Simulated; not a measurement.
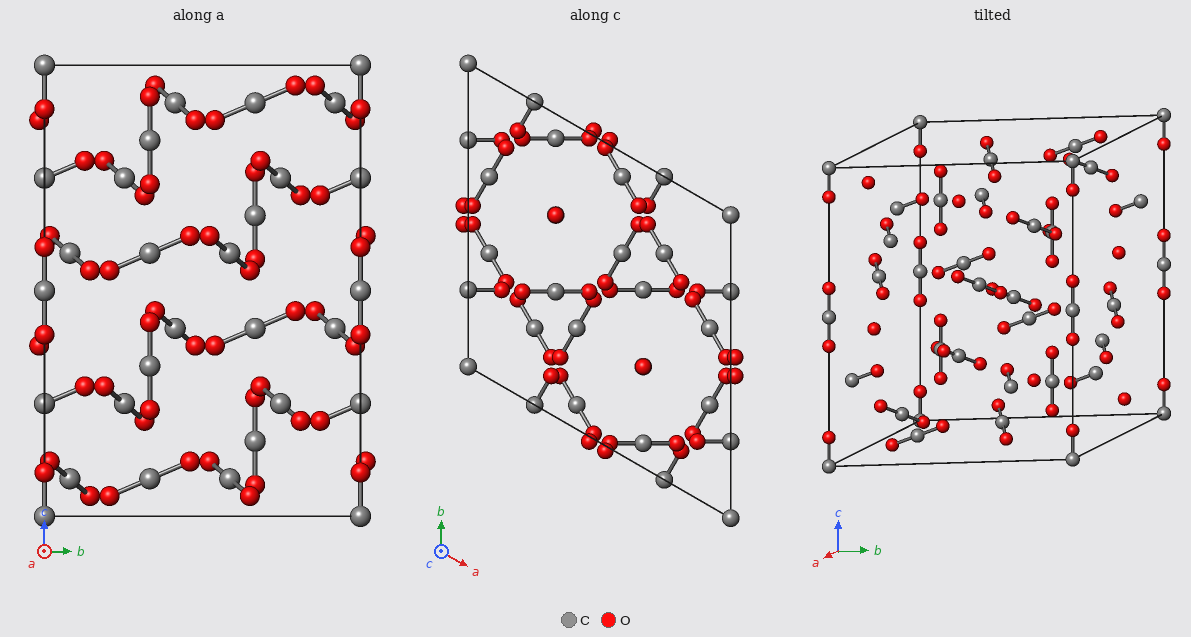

A ball-and-stick rendering, viewed along the a axis, along the c axis and slightly off an axis. The lines enclose the conventional unit cell; boundary atoms appear with their images.

The composition is CO2.

> What is C bonded to?

Two O in a linear arrangement.

> Which atoms are bonded to O?

Each O has one C.

> What is the topology of the bonding, in broad terms?

The bonds build separate CO2 groups.

The cell started as a structure listed in the Materials Project. Earlier steps of the study may have refined or changed the cell and positions. It went into a calculation with the program.

At this level of theory the cell isn't at rest (force components up to 0.8 eV/Å), so its distances can differ from those at equilibrium, the more so the softer the solid.

Cost: the PBE0 single point behind this (24 atoms in its input) took 31 s of wall time on one NVIDIA H100 GPU, with 4 threads of AMD EPYC 7R13 (Zen 3). The host was shared with other jobs. The program was a development build.
